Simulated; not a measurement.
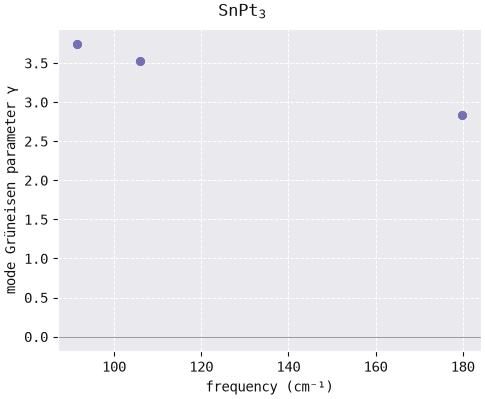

Computed with an electronic-structure code: mode Grüneisen parameters, minus d ln(frequency) over d ln(volume), from cells at 0.98 and 1.02 times the rest volume with shape and atoms relaxed, modes matched by rank; plane waves with PAW datasets, Γ-centred k mesh. Level: LDA, no spin polarisation.

- wave cutoff: 420 eV
- k mesh: 10×10×10
- occupations: Fermi–Dirac
- smearing width: 0.15 eV
- phonon method: linear response
- q mesh: 1×1×1

Structure:
```xyz
4
Lattice="3.9804 0.0000 0.0000 0.0000 3.9804 0.0000 0.0000 0.0000 3.9804" Properties=species:S:1:pos:R:3 pbc="T T T"
Sn    0.0000    0.0000    0.0000
Pt    0.0000    1.9902    1.9902
Pt    1.9902    0.0000    1.9902
Pt    1.9902    1.9902    0.0000
```

Figure. Mode Grüneisen parameters against frequency for SnPt₃, space group Pm-3m (No. 221).

They run from 2.83 to 3.75; none is negative, so every mode shown stiffens under compression.

Caveats: metal sensitive to the k mesh.

Input of one of the runs behind the figure:
```
crystal:
  lattice:
    - [3.9803788617, 0.0, 0.0]
    - [0.0, 3.9803788617, 0.0]
    - [0.0, 0.0, 3.9803788617]
  atoms:
    - { symbol: Sn, position: [0.0, 0.0, 0.0] }
    - { symbol: Pt, position: [0.0, 0.5, 0.5] }
    - { symbol: Pt, position: [0.5, 0.0, 0.5] }
    - { symbol: Pt, position: [0.5, 0.5, 0.0] }
basis:
  ecutwfc: 420
kpoints:
  mp_grid: { grid: [10, 10, 10] }
hamiltonian:
  xc: lda
scf:
  occupations: { method: fermi_dirac, width: 0.15 }
output:
  eigenvalues: true
phonons:
  method: dfpt
  eigenvectors: true
```

Command:
```bash
dft run input.yaml --threads 1 --pin off --max-ram 3072MiB --backend cpu --events-out ev --progress --plain --runs-dir out
```

Wall time of the runs: LDA single point (2 runs, 4 atoms), 8.2 to 8.3 s each; LDA cell relaxation (4 atoms), 29 s; LDA phonon run (3 runs), 2.9 to 4.6 min each. They ran on one thread of Arm Neoverse V1 or Intel Xeon Platinum 8259CL (Skylake/Cascade Lake). The times give a sense of scale, and aren't a controlled comparison. The hosts were shared, so the times are rough. The program was a development build.
